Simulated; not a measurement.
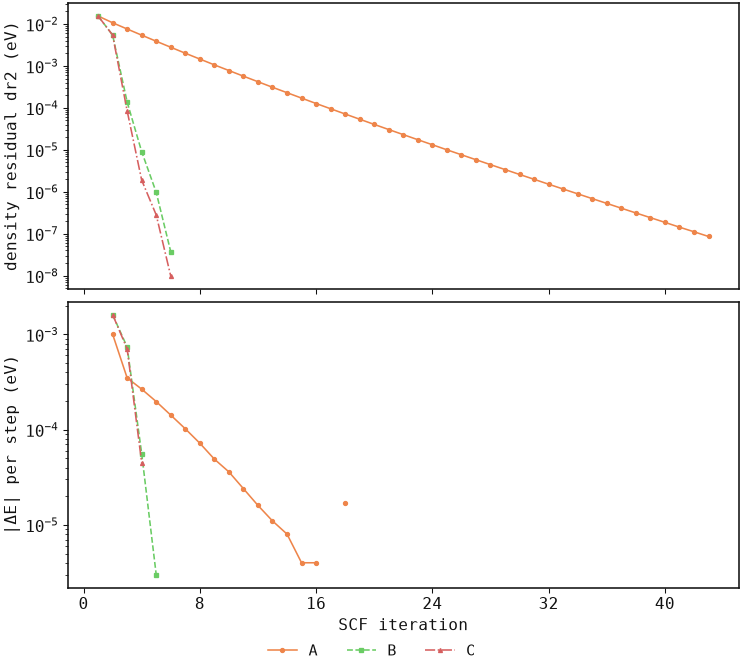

Several SCF runs on one cell, each with SCF settings of its own.
- system: YB6 (Pm-3m, 7 atoms in the cell)
- method: unnamed code, DFT, PBE, PAW, plane waves, scalar-relativistic; cutoff 420 eV, 6×6×6 k-mesh, Fermi–Dirac smearing of 0.1 eV
All start from atomic densities corrected by a trained network.

A: linear mixing, beta 0.2, Kerker
B: Broyden, beta 0.5, preconditioner kerker
C: default SCF settings

**Which runs converged, and in how many iterations?**

Run B converged in 6 iterations. Run C converged in 6 iterations. Run A converged in 43 iterations.

The converged runs agree in energy within 1 meV per atom.

Cost: 3 timed runs behind this (inputs of 7 atoms) took 0.51 to 1.3 s of wall time each, on 2 threads of Intel Xeon 6975P-C (Granite Rapids). The hosts were shared with other jobs. The program was a development build.
